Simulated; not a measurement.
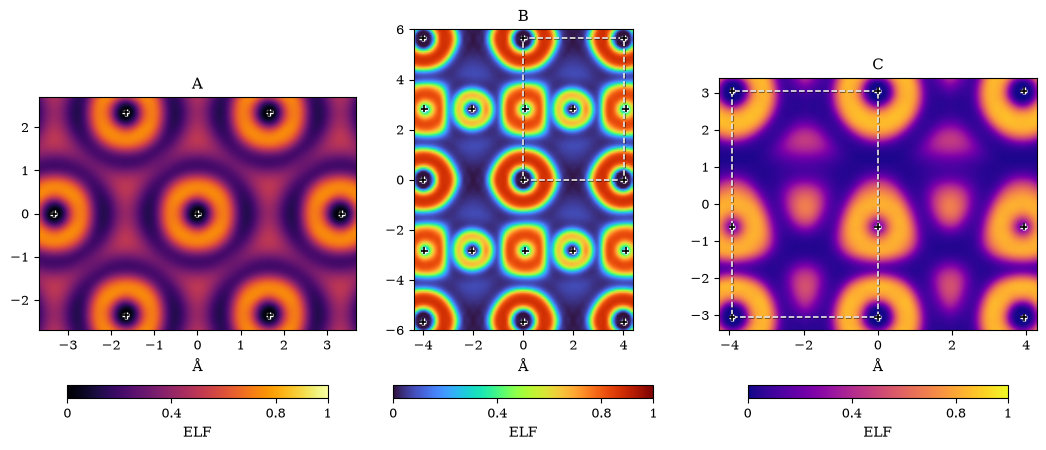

The ELF of 3 systems, each on a plane through atoms (crosses mark nuclei in the plane).

Computed with an electronic-structure code, Kohn-Sham DFT of a periodic cell, PBE, built-in PAW.

System 1: La2O3, the (010) plane of the conventional cell. Space group P-3m1; a cell that goes back to a database of computed crystals (as listed there, or changed since), not necessarily the ambient phase.

System 2: BaTiO3, the (110) plane of the conventional cell. Space group P4mm; not relaxed (largest force 0.3 eV/Å); computed pressure about 2 GPa in this cell.

```xyz
5
Lattice="3.9998 0.0000 0.0000 0.0000 3.9998 0.0000 0.0000 0.0000 4.0180" Properties=species:S:1:pos:R:3 pbc="T T T"
Ba    0.0000    0.0000    0.0000
Ti    1.9999    1.9999    1.9688
O     0.0000    1.9999    2.0773
O     1.9999    0.0000    2.0773
O     1.9999    1.9999    0.0763
```

System 3: Ta, the (011̄) plane of the conventional cell. Space group Im-3m.

```
CELL_PARAMETERS angstrom
3.32443 0.00000 0.00000
0.00000 3.32443 0.00000
0.00000 0.00000 3.32443
ATOMIC_POSITIONS crystal
Ta 0.00000 0.00000 0.00000
Ta 0.50000 0.50000 0.50000
```

> Match each panel to its system.

Panel A is system 3, Ta: the plane holds Ta. Ta–Ta (2.88 Å): the ELF is about 0.30 at the midpoint; no shared electron pair shows on this line. Panel B is system 2, BaTiO3: the plane holds Ba, Ti and O. Ti–O (1.89 Å): the ELF peaks at about 0.80 in the valence shell of O, 0.6 Å from its nucleus, and is about 0.25 at the midpoint; no shared electron pair shows on this line. Panel C is system 1, La2O3: the plane holds La and O. La–O (2.44 Å): the ELF is about 0.25 at the midpoint (a largely ionic contact).

Wall times: PBE single point, 0.5 s; PBE band structure (2 runs, 5 atoms), 7.8 to 20 s each. They ran on 2 threads of Arm Neoverse V1 or Arm Neoverse V2. Launch command: `dft run input.yaml --threads 2 --pin off --max-ram 5632MiB --backend cpu --events-out ev --progress --plain --runs-dir out`. The times give a sense of scale, and aren't a controlled comparison. The hosts were shared, and the program was a development build.
